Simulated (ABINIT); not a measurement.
## Geometry relaxation of WSi2 (part 1 of 3)

System: WSi2 (I4/mmm, 3 atoms in the cell).
Method: Kohn-Sham DFT of a periodic cell, LDA, JTH PAW LDA v2.0, no spin polarisation (ABINIT 10.8.3).

The structure derives from an entry of the Crystallography Open Database.

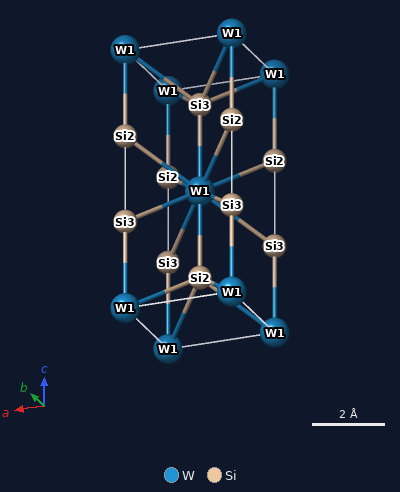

Fig. 1: The structure as given in the input (ball-and-stick view of the cell 2 times as large as that of the calculation, set on its symmetry axes, seen at an oblique angle; atoms are numbered from 1 in the order of the input). An atom can appear more than once, as a periodic image.

Results in brief:

- outcome: converged
- space group (tolerance 0.01 Å): I4/mmm (139)
- electrons treated: 22
- free energy: −2106.8397 eV
- Fermi energy: 11.110 eV
- gap on the k-point mesh: none (metallic)
- pressure: 0.00 GPa
- final volume: 39.45 Å³
- largest force (length of the vector) at the end: 0.008 eV/Å
- final cell: a = 4.493 Å, b = 4.493 Å, c = 4.493 Å, α = 138.47°, β = 138.47°, γ = 60.18°
- hardware: 1 thread of Arm Neoverse V2, 24 GiB of memory available, shared host

Notes:

Spin–orbit coupling is left out, which matters for W.

Input file:
```
# Pseudopotentials
pp_dirpath "./"
pseudos "W.LDA_PW-JTH.xml, Si.LDA_PW-JTH.xml"

# Structure
acell 3*1.0 Angstrom
rprim
    -1.6069000000     1.6069000000     3.9149500000
     1.6069000000    -1.6069000000     3.9149500000
     1.6069000000     1.6069000000    -3.9149500000
ntypat 2
znucl 74 14
natom 3
typat 1 2 2
xred
     0.0000000000     0.0000000000     0.0000000000
     0.6653000000     0.6653000000     0.0000000000
     0.3347000000     0.3347000000     0.0000000000
chkprim 0
chksymtnons 0
tolsym 1.0e-6

# Plane-wave basis
ecut 435.382180 eV
pawecutdg 32.0

# k points
kptopt 1
ngkpt 12 12 12
nshiftk 1
shiftk 0.0 0.0 0.0

# Exchange and correlation
ixc 7

# Bands and occupations
nband 15
occopt 3
tsmear 0.05 eV

# SCF cycle
nstep 100
tolvrs 1.0e-9

# Output
iomode 3
prtwf 0
prtden 0
prteig 0
prtebands 0

# Relaxation
ionmov 2
ntime 60
tolmxf 0.0002
optcell 2
dilatmx 1.08
ecutsm 0.5
```

Command:
```bash
abinit run.abi > log 2>&1
```

Log:
```
.Version 10.8.3 of ABINIT
 Symmetries : space group I4/m m m (#139); Bravais tI (body-center tetrag.)
================================================================================
 Values of the parameters that define the memory need of the present run
     intxc =       0    ionmov =       2      iscf =      17    lmnmax =      18
     lnmax =       6     mgfft =      36  mpssoang =       3    mqgrid =    3001
     natom =       3  nloc_mem =       2    nspden =       1   nspinor =       1
    nsppol =       1      nsym =      16    n1xccc =       1    ntypat =       2
    occopt =       3   xclevel =       1
       mpw =        1076          nfft =       46656          nkpt =         163
 PAW method is used; the additional fine FFT grid is defined by:
   mgfftf=        48    nfftf =    110592
================================================================================
================================================================================

--------------------------------------------------------------------------------
------------- Echo of variables that govern the present computation ------------
--------------------------------------------------------------------------------
 -outvars: echo values of preprocessed input variables --------
            acell      1.8897261259E+00  1.8897261259E+00  1.8897261259E+00 Bohr
              amu      1.83850000E+02  2.80855000E+01
          chkprim           0
      chksymtnons           0
          dilatmx      1.08000000E+00
             ecut      1.60000000E+01 Hartree
           ecutsm      5.00000000E-01 Hartree
           ionmov           2
                       outvar_i_n : Printing only first  50 k-points.
              ixc           7
                       outvar_i_n : Printing only first  50 k-points.
         kptrlatt       12    0    0      0   12    0      0    0   12
          kptrlen      7.28784219E+01
            natom           3
            nband          15
            ngfft          36      36      36
          ngfftdg          48      48      48
             nkpt         163
            nstep         100
             nsym          16
            ntime          60
           ntypat           2
                       prtocc : prtvol=0, do not print more k-points.
           occopt           3
          optcell           2
        pawecutdg      3.20000000E+01 Hartree
           prtden           0
        prtebands           0
           prteig           0
            prtwf           0
            rprim     -1.6069000000E+00  1.6069000000E+00  3.9149500000E+00
                       1.6069000000E+00 -1.6069000000E+00  3.9149500000E+00
                       1.6069000000E+00  1.6069000000E+00 -3.9149500000E+00
          spgroup         139
           tolmxf      2.00000000E-04
           tolsym      1.00000000E-06
           tolvrs      1.00000000E-09
           tsmear      1.83746611E-03 Hartree
            typat      1  2  2
           useylm           1
                       outvars : Printing only first  50 k-points.
           xangst      0.0000000000E+00  0.0000000000E+00  0.0000000000E+00
                      -3.8735518488E-17 -5.8426343193E-17  5.2092324700E+00
                      -3.4285571006E-17 -1.4594746301E-17  2.6206675300E+00
            xcart      0.0000000000E+00  0.0000000000E+00  0.0000000000E+00
                      -7.3199521287E-17 -1.1040978717E-16  9.8440226945E+00
                      -6.4790339272E-17 -2.7580073386E-17  4.9523438988E+00
             xred      0.0000000000E+00  0.0000000000E+00  0.0000000000E+00
                       6.6530000000E-01  6.6530000000E-01 -3.0232703243E-17
                       3.3470000000E-01  3.3470000000E-01 -1.5209508155E-17
            znucl       74.00000   14.00000

================================================================================

 chkinp: Checking input parameters for consistency.

================================================================================
== DATASET  1 ==================================================================

--- !DatasetInfo
iteration_state: {dtset: 1, }
dimensions: {natom: 3, nkpt: 163, mband: 15, nsppol: 1, nspinor: 1, nspden: 1, mpw: 1076, }
cutoff_energies: {ecut:  16.0, pawecutdg:  32.0, }
electrons: {nelect:   2.20000000E+01, charge:   0.00000000E+00, occopt:   3.00000000E+00, tsmear:   1.83746611E-03, }
meta: {optdriver: 0, ionmov: 2, optcell: 2, iscf: 17, paral_kgb: 0, }
...

 Exchange-correlation functional for the present dataset will be:
  LDA: Perdew-Wang 92 LSD fit to Ceperley-Alder data - ixc=7
  J.P.Perdew and Y.Wang, PRB 45, 13244 (1992)

 Real(R)+Recip(G) space primitive vectors, cartesian coordinates (Bohr,Bohr^-1):
 R(1)= -3.0366009  3.0366009  7.3981833  G(1)=  0.0000000  0.1646578  0.0675842
 R(2)=  3.0366009 -3.0366009  7.3981833  G(2)=  0.1646578  0.0000000  0.0675842
 R(3)=  3.0366009  3.0366009 -7.3981833  G(3)=  0.1646578  0.1646578  0.0000000
 Unit cell volume ucvol=  2.7287297E+02 bohr^3
 Angles (23,13,12)=  1.38415317E+02  1.38415317E+02  6.02675125E+01 degrees

 Coarse grid specifications (used for wave-functions):

 getcut: wavevector=  0.0000  0.0000  0.0000  ngfft=  36  36  36
         ecut(hartree)=     18.662   => boxcut(ratio)=   2.16741

 Fine grid specifications (used for densities):

 getcut: wavevector=  0.0000  0.0000  0.0000  ngfft=  48  48  48
         ecut(hartree)=     37.325   => boxcut(ratio)=   2.04033

--- Pseudopotential description ------------------------------------------------
- pspini: atom type   1  psp file is ./W.LDA_PW-JTH.xml
 Pseudopotential format is: paw10
 basis_size (lnmax)=  6 (lmn_size= 18), orbitals=   0   0   1   1   2   2
 Spheres core radius: rc_sph= 2.41188978
 Shapefunction is BESSEL type: shapef(r,l)=aa(1,l)*jl(q(1,l)*r)+aa(2,l)*jl(q(2,l)*r)
 Radius for shape functions =  2.10354610
 Compensation charge density is not taken into account in XC energy/potential

- pspini: atom type   2  psp file is ./Si.LDA_PW-JTH.xml
 Pseudopotential format is: paw10
 basis_size (lnmax)=  4 (lmn_size=  8), orbitals=   0   0   1   1
 Spheres core radius: rc_sph= 1.90944987
 Shapefunction is BESSEL type: shapef(r,l)=aa(1,l)*jl(q(1,l)*r)+aa(2,l)*jl(q(2,l)*r)
 Radius for shape functions =  1.60149249
 Compensation charge density is not taken into account in XC energy/potential

   1.19076071E+03                                ecore*ucvol(ha*bohr**3)
--------------------------------------------------------------------------------

================================================================================

=== [ionmov= 2] Broyden-Fletcher-Goldfarb-Shanno method (forces)
================================================================================

--- Iteration: ( 1/60) Internal Cycle: (1/1)
--------------------------------------------------------------------------------

---SELF-CONSISTENT-FIELD CONVERGENCE--------------------------------------------

--- !BeginCycle
iteration_state: {dtset: 1, itime: 1, icycle: 1, }
solver: {iscf: 17, nstep: 100, nline: 4, wfoptalg: 10, }
tolerances: {tolvrs: 1.00E-09, }
...

     iter   Etot(hartree)      deltaE(h)  residm     nres2
 ETOT  1  -75.291564680283    -7.529E+01 8.463E+00 7.800E+00
 ETOT  2  -77.436555060093    -2.145E+00 5.364E-02 6.378E+00
 ETOT  3  -77.426514671555     1.004E-02 6.578E-02 1.741E+00
 ETOT  4  -77.423435707014     3.079E-03 7.977E-03 2.354E-01
 ETOT  5  -77.423570019458    -1.343E-04 6.519E-03 7.157E-03
 ETOT  6  -77.424080630580    -5.106E-04 4.288E-03 9.033E-03
 ETOT  7  -77.424200962179    -1.203E-04 1.521E-03 1.622E-04
 ETOT  8  -77.424249384488    -4.842E-05 6.890E-04 1.216E-03
 ETOT  9  -77.424263571962    -1.419E-05 2.753E-04 1.385E-05
 ETOT 10  -77.424270775087    -7.203E-06 1.747E-04 7.865E-05
 ETOT 11  -77.424273385013    -2.610E-06 1.762E-04 1.631E-05
 ETOT 12  -77.424274580314    -1.195E-06 1.807E-04 1.845E-06
 ETOT 13  -77.424275210837    -6.305E-07 1.346E-04 1.777E-07
 ETOT 14  -77.424275545690    -3.349E-07 1.694E-04 7.997E-08
 ETOT 15  -77.424275726753    -1.811E-07 1.200E-04 2.092E-08
 ETOT 16  -77.424275826118    -9.937E-08 1.396E-04 2.241E-08
 ETOT 17  -77.424275881358    -5.524E-08 9.485E-05 8.206E-09
 ETOT 18  -77.424275912338    -3.098E-08 1.035E-04 1.453E-08
 ETOT 19  -77.424275929774    -1.744E-08 6.837E-05 1.884E-09
 ETOT 20  -77.424275939674    -9.900E-09 7.105E-05 5.388E-09
 ETOT 21  -77.424275945314    -5.640E-09 5.652E-05 5.465E-09
 ETOT 22  -77.424275948529    -3.214E-09 4.628E-05 3.904E-09
 ETOT 23  -77.424275950379    -1.850E-09 4.676E-05 2.325E-09
 ETOT 24  -77.424275951442    -1.063E-09 2.914E-05 3.183E-09
 ETOT 25  -77.424275952055    -6.134E-10 3.766E-05 4.153E-09
 ETOT 26  -77.424275952408    -3.529E-10 2.763E-05 2.433E-09
 ETOT 27  -77.424275952622    -2.143E-10 2.967E-05 7.204E-09
 ETOT 28  -77.424275952746    -1.241E-10 2.749E-05 2.511E-08
 ETOT 29  -77.424275952847    -1.005E-10 2.475E-05 3.961E-08
 ETOT 30  -77.424275952904    -5.686E-11 2.675E-05 5.233E-08
 ETOT 31  -77.424275952874     2.980E-11 2.380E-05 1.604E-08
 ETOT 32  -77.424275952887    -1.276E-11 2.548E-05 1.390E-08
 ETOT 33  -77.424275952882     4.775E-12 2.242E-05 3.660E-09
 ETOT 34  -77.424275952884    -1.833E-12 2.379E-05 6.268E-10

 At SCF step   34       nres2   =  6.27E-10 < tolvrs=  1.00E-09 =>converged.

 Cartesian components of stress tensor (hartree/bohr^3)
  sigma(1 1)=  1.91279678E-04  sigma(3 2)=  0.00000000E+00
  sigma(2 2)=  1.91279678E-04  sigma(3 1)=  0.00000000E+00
  sigma(3 3)=  1.92781502E-04  sigma(2 1)=  0.00000000E+00

--- !ResultsGS
iteration_state: {dtset: 1, itime: 1, icycle: 1, }
comment   : Summary of ground state results
lattice_vectors:
- [ -3.0366009,   3.0366009,   7.3981833, ]
- [  3.0366009,  -3.0366009,   7.3981833, ]
- [  3.0366009,   3.0366009,  -7.3981833, ]
lattice_lengths: [   8.55424,    8.55424,    8.55424, ]
lattice_angles: [138.415, 138.415,  60.268, ] # degrees, (23, 13, 12)
lattice_volume:   2.7287297E+02
convergence: {deltae: -1.833E-12, res2:  6.268E-10, residm:  2.379E-05, diffor: null, }
etotal    :  -7.74242760E+01
entropy   :   0.00000000E+00
fermie    :   3.95521094E-01
cartesian_stress_tensor: # hartree/bohr^3
- [  1.91279678E-04,   0.00000000E+00,   0.00000000E+00, ]
- [  0.00000000E+00,   1.91279678E-04,   0.00000000E+00, ]
- [  0.00000000E+00,   0.00000000E+00,   1.92781502E-04, ]
pressure_GPa:  -5.6424E+00
xred      :
- [  0.0000E+00,   0.0000E+00,   0.0000E+00,  W]
- [  6.6530E-01,   6.6530E-01,  -3.0233E-17, Si]
- [  3.3470E-01,   3.3470E-01,  -1.5210E-17, Si]
cartesian_forces: # hartree/bohr
- [  7.22801448E-20,   7.22801448E-20,   3.61400724E-20, ]
- [  8.76796069E-20,   8.76796069E-20,  -9.61750395E-04, ]
- [ -1.59959752E-19,  -1.59959752E-19,   9.61750395E-04, ]
force_length_stats: {min:   1.08420217E-19, max:   9.61750395E-04, mean:   6.41166930E-04, }
...

 Integrated electronic density in atomic spheres:
 ------------------------------------------------
 Atom  Sphere_radius  Integrated_density
    1        2.41189         11.89002943
    2        1.90945          1.58279453
    3        1.90945          1.58279453

---OUTPUT-----------------------------------------------------------------------
```
